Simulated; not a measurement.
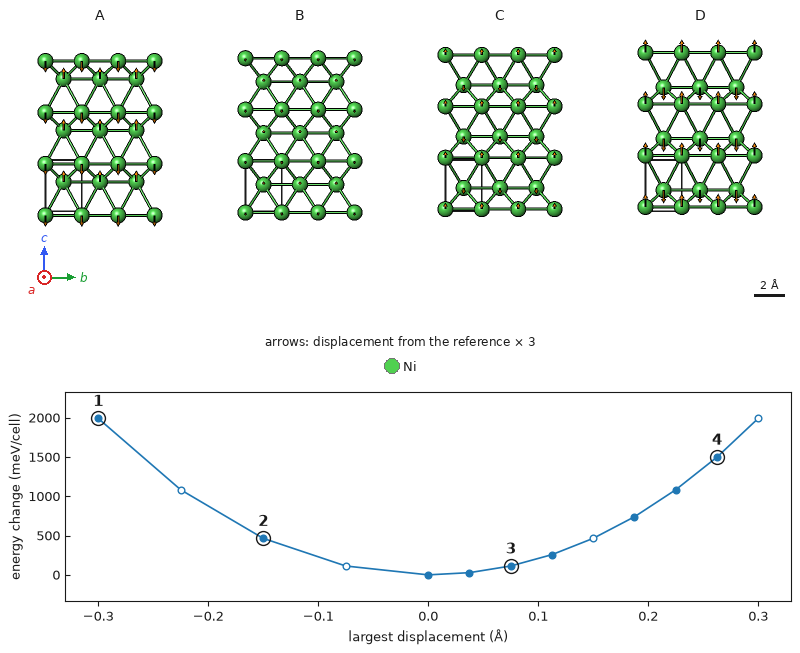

A scan of a crystal of Ni (Fm-3m): a normal mode of wave vector (0, 1/2, 1/2) of the primitive cell, folded into a doubled cell, is frozen in with the cell fixed, the amplitude being the largest displacement of an atom. The frames are shuffled; the numbered points of the plot belong to them. Hollow markers are points alike by symmetry, not computed again. A ball-and-stick model of the cell of the calculation, repeated 2 × 3 × 3 with one cell outlined, seen along the a axis. Orange arrows: displacements from the reference.

These are results of DFT PBEsol, scalar-relativistic, plane waves, PAW, not measurements. (plane-wave cutoff 420 eV; k-point mesh 24 × 24 × 18; occupations gaussian; smearing width 0.15 eV; collinear spin). Energies (free energies at the smearing named) are counted from the relaxed crystal.

> Which frame belongs to which numbered point?

Point 1 is frame D (the amplitude −0.30 Å, 1992 meV/cell); 2 is frame C (the amplitude −0.15 Å, 465 meV/cell); 3 is frame B (the amplitude 0.075 Å, 113 meV/cell); 4 is frame A (the amplitude 0.2625 Å, 1498 meV/cell). The harmonic wavenumber of the mode is 303 cm⁻¹, a stable vibration. Of the computed points the lowest is at the amplitude 0.00 Å, 0 meV/cell. At the ends of the scan the energy is 1992 meV/cell (−0.30 Å) and 1992 meV/cell (0.30 Å). The well is symmetric. At the highest point the shortest interatomic distance is 2.07 Å, against 2.45 Å in the reference. The distortion takes the space group from Fm-3m to P4/nmm.

Wall times, where recorded: PBEsol single point (9 runs, 2 atoms), 13 to 15 s each; PBEsol phonon run, 55 s. They ran on 2 threads of AMD EPYC 9R45 (Zen 5). Launch command: `dft run input.yaml --threads 2 --pin off --max-ram 5120MiB --backend cpu --events-out ev --progress --plain --runs-dir out`. Each time covers all that its run computed. The hosts were shared with other jobs. The program was a development build.
